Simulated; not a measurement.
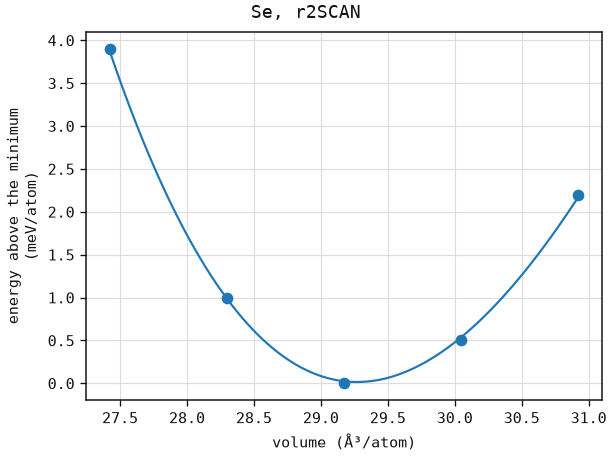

Plotted: energy above the minimum against volume for Se, space group P3_221 (No. 154).

Starting cell:
```cif
data_structure
_symmetry_space_group_name_H-M 'P 1'
_symmetry_Int_Tables_number 1
_cell_length_a 4.4976
_cell_length_b 4.4976
_cell_length_c 4.9960
_cell_angle_alpha 90.000
_cell_angle_beta 90.000
_cell_angle_gamma 120.000
_cell_volume 87.52
loop_
_atom_site_label
_atom_site_type_symbol
_atom_site_fract_x
_atom_site_fract_y
_atom_site_fract_z
_atom_site_occupancy
Se1 Se 0.21737 0.00000 0.16667 1
Se2 Se 0.00000 0.21737 0.83333 1
Se3 Se 0.78263 0.78263 0.50000 1
```

Computed with an electronic-structure code: third-order Birch-Murnaghan fit to density functional energies at scaled volumes of the given relaxed cell, shape and atoms relaxed at each volume (as far as symmetry leaves them free); energies count from the fitted minimum; plane waves with PAW datasets, Γ-centred k mesh. Level: r2SCAN, no spin polarisation.

- wave cutoff: 500 eV
- k mesh: 6×6×6
- occupations: Gaussian
- smearing width: 0.02 eV

Give the fitted equation-of-state parameters.

Answer. A third-order Birch–Murnaghan fit gives V0 = 29.27 Å³/atom, B0 = 8.74 GPa.

Limits of the calculation: pressure derivative unusual.

The computed values:

```tsv
volume (Å³/atom)	energy above the minimum (meV/atom)
27.423	3.9
28.299	1.0
29.174	0.0
30.049	0.5
30.924	2.2
```

Wall time of the runs with 3 atoms in the input, where recorded: r2SCAN cell relaxation, 63 s; r2SCAN fixed-volume relaxation (4 runs), 63 to 81 s each. They ran on one thread of Arm Neoverse V2. Launch command: `dft run input.yaml --threads 1 --pin off --max-ram 2560MiB --backend cpu --events-out ev --progress --plain --runs-dir out`. Each time covers all that its run computed. The hosts were shared with other jobs. The program was a development build.
